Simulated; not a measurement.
## Hf16PS47: single-point calculation (part 2 of 2)

Hf16PS47 (defect cell, 64 atoms in the cell); DFT PBE, scalar-relativistic, plane waves, PAW, spin-polarised; cutoff 420 eV, 1×1×1 k-mesh, Gaussian smearing of 0.05 eV, collinear spins. The structure derives from a Materials Project entry.

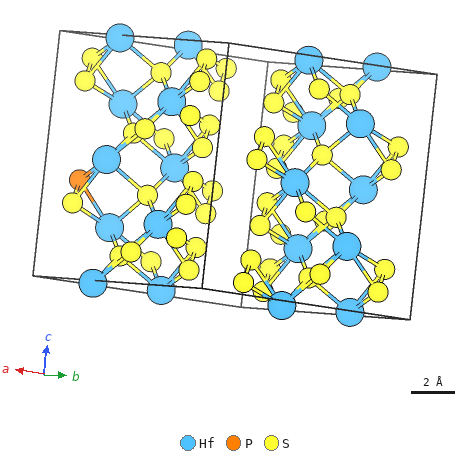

Fig. 1: The structure (ball-and-stick view of the cell of the calculation, seen at an oblique angle).

The program's output, continued:
```
--- Per-component energies (eV) ---
  E_band       = -3203.060639
  E_kinetic    = 11837.487388
  E_local      = -144833.507111  (includes V_loc(G=0)·N_el)
  E_nonlocal   = -18528.034263
  E_hartree    = 67083.236113
  E_xc         = -9425.242862
  E_vxc        = -8429.683747  (∫ρ·V_xc dr)
  E_paw        = -139602.113647  (= ΣΔE_a)
  E_vpaw       = 22584.200077  (= ΣTr[D̂ρ^β])
  E_aug_tail   = 0.000056  (compensation charges beyond the density's cutoff)
  E_ewald      = -61300.098956
  E_smearing   = -0.000002  (= −TS)
  E_closure    = 0.000000  (closes the sum)
  Σ components = -294768.273283   (vs F -294768.273283, Δ=0.00e0)
--- Forces (eV/Å), atoms counted from 1 ---
  atom   1  Hf     0.00113245     0.01616112    -0.00947202
  atom   2  Hf     0.00169587    -0.00873777    -0.00087846
  atom   3  Hf     0.00262872    -0.00542185    -0.00780134
  atom   4  Hf    -0.00106142     0.02245071    -0.00051779
  atom   5  Hf    -0.00312574    -0.00280031    -0.00616985
  atom   6  Hf     0.00172387    -0.00593518    -0.00778366
  atom   7  Hf    -0.00467418    -0.00181704     0.00037298
  atom   8  Hf     0.00223166    -0.01052313    -0.00020566
  atom   9  Hf    -0.01784896    -0.00923646    -0.00476032
  atom  10  Hf     0.00847815    -0.00372171     0.00073458
  atom  11  Hf     0.01343259    -0.01312815    -0.00781191
  atom  12  Hf     0.00663618    -0.00248171    -0.00191125
  atom  13  Hf     0.00413380    -0.00120330     0.00051839
  atom  14  Hf    -0.00976563    -0.00215115     0.00190250
  atom  15  Hf    -0.00144577     0.00720214    -0.00385483
  atom  16  Hf    -0.01325875    -0.00551874     0.00268838
  atom  17  P     -0.01652519    -0.00577877     0.00223588
  atom  18  S      0.00199946     0.00187836    -0.00156951
  atom  19  S      0.00121580     0.00288559    -0.00041979
  atom  20  S     -0.00747107    -0.00121637    -0.00101269
  atom  21  S      0.00014373    -0.00635085     0.00433445
  atom  22  S      0.00181034     0.00253674    -0.00294667
  atom  23  S     -0.00071302    -0.01380739     0.00407019
  atom  24  S      0.00002302     0.02174615     0.00075169
  atom  25  S      0.00032396    -0.00407808     0.00007946
  atom  26  S      0.00144037    -0.00487207     0.00084312
  atom  27  S      0.00027090     0.00289597     0.00330963
  atom  28  S     -0.00112496    -0.00519193     0.00245098
  atom  29  S      0.00098071    -0.00308721     0.00146262
  atom  30  S      0.00112694    -0.00429785     0.00223953
  atom  31  S      0.00284479    -0.00381718    -0.00048454
  atom  32  S      0.00125604    -0.00225663     0.00426690
  atom  33  S      0.00103978     0.00065040    -0.01235689
  atom  34  S     -0.00184400     0.00989818    -0.00373660
  atom  35  S     -0.00621548    -0.00313483     0.01257393
  atom  36  S     -0.00282317     0.01132189    -0.02592822
  atom  37  S     -0.00324957     0.00105145     0.00137538
  atom  38  S      0.01132988     0.02324449     0.02526996
  atom  39  S      0.00270822    -0.00335325    -0.00048961
  atom  40  S      0.00266903     0.01185653     0.00251311
  atom  41  S     -0.00354015     0.00403426     0.00271226
  atom  42  S     -0.00375135     0.00195477    -0.00088858
  atom  43  S     -0.00090075    -0.00074930     0.00211331
  atom  44  S      0.00898897    -0.00519407     0.00293619
  atom  45  S      0.00130240     0.00828654     0.00077835
  atom  46  S      0.00649908     0.00342403     0.00112615
  atom  47  S     -0.00474824    -0.00301102    -0.00170722
  atom  48  S     -0.00034145    -0.00311197     0.00013994
  atom  49  S      0.00133142     0.00166327     0.00109210
  atom  50  S     -0.00251040     0.00104363    -0.00115219
  atom  51  S     -0.00072150     0.00186312     0.00143732
  atom  52  S     -0.00021523    -0.00355457    -0.00049785
  atom  53  S     -0.00176051     0.00283753     0.00248355
  atom  54  S     -0.00003573     0.00054843     0.00048031
  atom  55  S     -0.00049609     0.00357134     0.00113417
  atom  56  S     -0.00103234     0.00333905    -0.00134281
  atom  57  S      0.01355725    -0.04286608     0.01686300
  atom  58  S     -0.00020307    -0.00015823     0.00183843
  atom  59  S     -0.00470010     0.01621104    -0.00304609
  atom  60  S      0.00718201     0.01001471     0.00003639
  atom  61  S     -0.00192692     0.00302442    -0.00418027
  atom  62  S      0.00425021     0.00247788     0.00230166
  atom  63  S      0.00269462    -0.00048511     0.00122723
  atom  64  S     -0.00105240    -0.00702421     0.00021745
  max |Σ_I F_I| component: 1.51e-5 eV/Å
--- Band table (eV) ---
  k-point 0 ↑: bands = ["-52.9644", "-52.9586", "-52.9572", "-52.9552", "-52.9542", "-52.9500", "-52.9486", "-52.9476", "-52.9466", "-52.9445", ... 165 levels left out ..., "-2.8634", "-2.8606", "-2.8592", "-2.8584", "-2.8580", "-2.8531", "-2.8510", "-2.8471", "-2.8429", "-2.8324", "-2.8271", "-2.8119", "-2.8053", "-2.8004", "-2.7944", "-2.7857", "-2.7830", "-2.7782", "-2.7770", "-2.7698", "-2.7668", "-2.7626", "-2.7508", "-2.7438", "-2.7205", "-2.7168", "-2.6317", "-2.6221", "-2.5867",
      "-2.5772", "-2.5766", "-2.5579", "-2.4495", "-2.0970", "-1.9929", "-1.8883", "-1.8398", "-1.6736", "-1.6601", "-1.6569", "-1.6384", "-1.5998", "-1.5862", "-1.5832", "-1.4159", "-1.3393", "-1.1647", "-1.0830", "0.3146", "2.9718", "3.3056", "3.3707", "3.3979", "3.5451", "3.5631", "3.6257", "3.6306", "3.6561", "3.6696", "3.7227", "3.7300", "3.7605", "3.8967", "4.0622", "4.0823", "4.0993", "4.2001", "4.2225", "4.2768",
      "4.3598", "4.3822", "4.4177", "4.4441", "4.4809", "4.5003", "4.5689", "4.6641", "4.7207", "4.7298", "4.7353", "4.7465", "4.7748", "4.8347", "4.8496", "4.8653", "4.8804", "4.9282", "4.9362", "4.9662", "4.9844", "5.0114", "5.0231", "5.0535", "5.0912", "5.1260", "5.2030", "5.2934", "5.3064", "5.3637", "5.4727", "5.5048", "5.6399", "5.6527", "5.7412", "5.8454", "5.8668", "5.8731", "5.8889", "5.9877",
      "6.0537", "6.0698", "6.0867", "6.1041", "6.1134", "6.1324", "6.1363", "6.1495", "6.1976", "6.3157", "6.3194", "6.3265", "6.3435", "6.3582", "6.3715", "6.6321", "6.7885", "6.8078", "6.8315", "6.8389", "6.8628", "6.8719", "6.8869", "6.9100", "6.9216", "7.0658", "7.0891", "7.1483", "7.1549", "7.1632", "7.1803", "7.1878", "7.2669", "7.4198", "7.4303", "7.4399", "7.4401", "7.5698", "7.5789", "7.6132",
      "7.6137", "7.6293", "7.7227", "7.7284", "7.7405", "7.7684", "7.7823", "7.8208", "7.8634", "7.9266", "7.9331", "7.9979", "8.0046", "8.0610", "8.0837", "8.1050", "8.1493", "8.1662", "8.1735", "8.1786", "8.2410", "8.3652", "8.4787", "8.5431", "8.5472", "8.6713", "8.7821", "8.8587", "9.9532", "10.1494", "10.3611", "10.4443", "10.5355", "10.5889", "10.6444", "10.6676", "11.5400", "11.5864", "11.6140", "11.6511",
      "11.6977", "11.7078", "11.7188", "11.7361", "11.7708", "11.7888", "11.8099", "11.8478", "11.8737", "11.8845", "11.8910"]
  k-point 0 ↓: bands = ["-52.9637", "-52.9575", "-52.9563", "-52.9540", "-52.9531", "-52.9499", "-52.9476", "-52.9472", "-52.9449", "-52.9430", ... 165 levels left out ..., "-2.8633", "-2.8605", "-2.8590", "-2.8582", "-2.8579", "-2.8522", "-2.8504", "-2.8464", "-2.8428", "-2.8320", "-2.8253", "-2.8096", "-2.8014", "-2.7955", "-2.7896", "-2.7775", "-2.7762", "-2.7744", "-2.7718", "-2.7614", "-2.7580", "-2.7536", "-2.7412", "-2.7373", "-2.7169", "-2.7135", "-2.6282", "-2.6191", "-2.5829",
      "-2.5738", "-2.5730", "-2.5550", "-2.4458", "-2.0945", "-1.9902", "-1.8874", "-1.8351", "-1.6708", "-1.6591", "-1.6538", "-1.6367", "-1.5970", "-1.5851", "-1.5797", "-1.4111", "-1.3383", "-1.1586", "-1.0820", "0.6911", "2.9778", "3.3086", "3.3753", "3.4024", "3.5465", "3.5680", "3.6283", "3.6330", "3.6604", "3.6760", "3.7329", "3.7349", "3.7794", "3.9047", "4.0725", "4.0875", "4.1086", "4.2051", "4.2463", "4.2832",
      "4.3637", "4.3884", "4.4294", "4.4545", "4.4893", "4.5070", "4.5813", "4.6693", "4.7297", "4.7372", "4.7433", "4.7563", "4.7784", "4.8404", "4.8541", "4.8690", "4.8930", "4.9323", "4.9408", "4.9698", "4.9911", "5.0252", "5.0307", "5.0636", "5.1100", "5.1548", "5.2475", "5.3030", "5.3340", "5.3675", "5.4742", "5.5083", "5.6435", "5.6799", "5.7893", "5.8504", "5.8775", "5.8963", "5.9003", "5.9914",
      "6.0612", "6.0802", "6.0954", "6.1089", "6.1244", "6.1353", "6.1457", "6.1638", "6.2372", "6.3209", "6.3250", "6.3306", "6.3496", "6.3621", "6.4004", "6.6937", "6.7930", "6.8128", "6.8417", "6.8525", "6.8731", "6.8807", "6.9044", "6.9248", "6.9267", "7.0706", "7.0957", "7.1542", "7.1593", "7.1693", "7.1864", "7.1928", "7.2790", "7.4269", "7.4364", "7.4455", "7.4546", "7.5748", "7.5848", "7.6161",
      "7.6211", "7.6344", "7.7272", "7.7355", "7.7517", "7.7748", "7.7896", "7.8396", "7.8807", "7.9297", "7.9421", "8.0071", "8.0126", "8.0699", "8.0920", "8.1180", "8.1557", "8.1704", "8.1803", "8.1832", "8.2466", "8.3706", "8.4825", "8.5455", "8.6794", "8.6905", "8.9590", "9.2693", "9.9697", "10.1531", "10.3677", "10.4454", "10.5554", "10.5940", "10.6687", "10.6859", "11.5558", "11.5909", "11.6211", "11.6657",
      "11.7049", "11.7147", "11.7233", "11.7418", "11.7769", "11.7962", "11.8161", "11.8565", "11.8832", "11.8912", "11.8960"]
--- Löwdin populations: 64 sites ---
  site symbol       q [e]    m [muB]
     0     Hf     25.3248     0.0069
     1     Hf     25.3288     0.0048
     2     Hf     25.3278     0.0035
     3     Hf     25.3251     0.0054
     4     Hf     25.3257     0.0022
     5     Hf     25.3290     0.0043
     6     Hf     25.3284     0.0031
     7     Hf     25.3259     0.0033
     8     Hf     25.3648     0.0839
     9     Hf     25.3270    -0.0003
    10     Hf     25.3690     0.0743
    11     Hf     25.3263     0.0005
    12     Hf     25.3402    -0.0003
    13     Hf     25.3264     0.0005
    14     Hf     25.3395    -0.0001
    15     Hf     25.3272     0.0001
    16      P      4.9970     0.5175
    17      S      6.0568     0.0008
    18      S      6.0436     0.0049
    19      S      6.0605     0.0076
    20      S      6.0514     0.0001
    21      S      6.0564     0.0014
    22      S      6.0436     0.0046
    23      S      6.0525     0.0026
    24      S      6.0576    -0.0004
    25      S      6.0613     0.0019
    26      S      6.0616     0.0007
    27      S      6.0603     0.0002
    28      S      6.0596     0.0029
    29      S      6.0572    -0.0000
    30      S      6.0570    -0.0001
    31      S      6.0584     0.0004
    32      S      6.3256     0.0059
    33      S      6.3269     0.0003
    34      S      6.3265     0.0041
    35      S      6.3169     0.0102
    36      S      6.3274     0.0017
    37      S      6.3183     0.0090
    38      S      6.3269     0.0020
    39      S      6.3276    -0.0000
    40      S      6.3426     0.0049
    41      S      6.3248     0.0053
    42      S      6.3219     0.0080
    43      S      6.3281     0.0007
    44      S      6.3256     0.0005
    45      S      6.3254     0.0053
    46      S      6.3232     0.0060
    47      S      6.3279    -0.0001
    48      S      6.0669    -0.0000
    49      S      6.0685    -0.0001
    50      S      6.0664     0.0010
    51      S      6.0697     0.0015
    52      S      6.0668     0.0028
    53      S      6.0698     0.0003
    54      S      6.0669     0.0005
    55      S      6.0679    -0.0002
    56      S      6.0888     0.1546
    57      S      6.0681     0.0010
    58      S      6.0618     0.0069
    59      S      6.0661     0.0084
    60      S      6.0635     0.0007
    61      S      6.0685     0.0013
    62      S      6.0624     0.0072
    63      S      6.0715     0.0035
  spilling = 0.005007 (of n_electrons = 703.000000)
--- Band densities, each state counted as filled ---
  window                                       electrons  max residual (eV)  cut levels
  e_range: [-0.76, -0.15]            7.000000 + 6.000000             2.7e-6           0
  e_range: [0.15, 0.76]              0.000000 + 1.000000             3.3e-6           0
  e_range: [0.13, 0.19]              0.000000 + 1.000000             3.3e-6           0
  e_range: [0.81, 1.07]              2.000000 + 2.000000             2.9e-6           0
  e_range: [1.22, 1.6]               6.000000 + 6.000000             2.4e-6           0
```

Key numbers:

- outcome: converged
- electrons treated: 703
- free energy: −294768.2733 eV
- Fermi energy: 9.114 eV
- gap on the k-point mesh: 0.31 eV
- net moment of the cell: 1.00 μB
- integrated absolute moment: 1.12 μB
- largest force (length of the vector): 0.048 eV/Å
- wall time: 41 s (CPU time 5.1 min)
- peak memory: 4.5 GiB

Remarks:

Notes on the run: the state was not tested for a lower one. Spin–orbit coupling is left out, which matters for Hf. The k-point mesh is coarse for a cell of this size, so the results may not be converged.

Hardware: 8 threads of Arm Neoverse V1. The host was shared with other jobs. The program was a development build.
